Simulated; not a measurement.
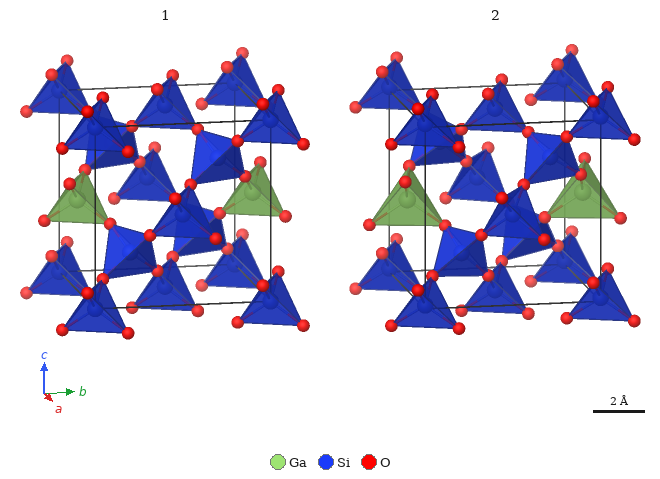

Two geometries of a defect cell of composition GaSi7O16, drawn at one scale. One is the start of a relaxation, the other its converged end. Style: polyhedral. Shown: the cell of the calculation, slightly off an axis.

The calculation used DFT PBE, scalar-relativistic, plane waves, PAW. (plane-wave cutoff 420 eV; k-point mesh 2 × 2 × 2; occupations gaussian; smearing width 0.02 eV; mesh shifted by (0.5, 0.5, 0.5); collinear spin; atoms relaxed in a fixed cell; force threshold 0.03 eV/Å; at most 40 steps)

**Which of the two is the end point?**

Structure 2 is the relaxed one. Over 7 geometry steps the energy falls by 2.588 eV per cell of the calculation. Largest force component: 6.1 eV/Å at the start, 0.0036 eV/Å at the end. The largest moves, 0.32 Å, are those of O atoms. By element the largest moves are O 0.32 Å, Si 0.14 Å. Ga stays in place. The cell stays as it was. Among the contacts that change: Ga–O 1.626 → 1.831 Å, O–Si 1.626 → 1.613 Å. Bond angles that change, for instance: Ga–O–Si 146.8° → 131.5°, Si–O–Si 146.8° → 152.8°, Si–O–Si 146.8° → 142.2°.

Limits of the set-up: the periodic images lie only 7.1 Å apart, so the values are limited by the cell's size.

Run time: the PBE relaxation behind this (24 atoms in its input) took 22 s on 8 threads of Arm Neoverse V2, with a peak memory of 0.72 GiB. Launch command: `dft run input.yaml --threads 8 --pin off --max-ram 16384MiB --backend cpu --events-out ev --progress --plain --runs-dir out`. The host was shared, and the program was a development build.
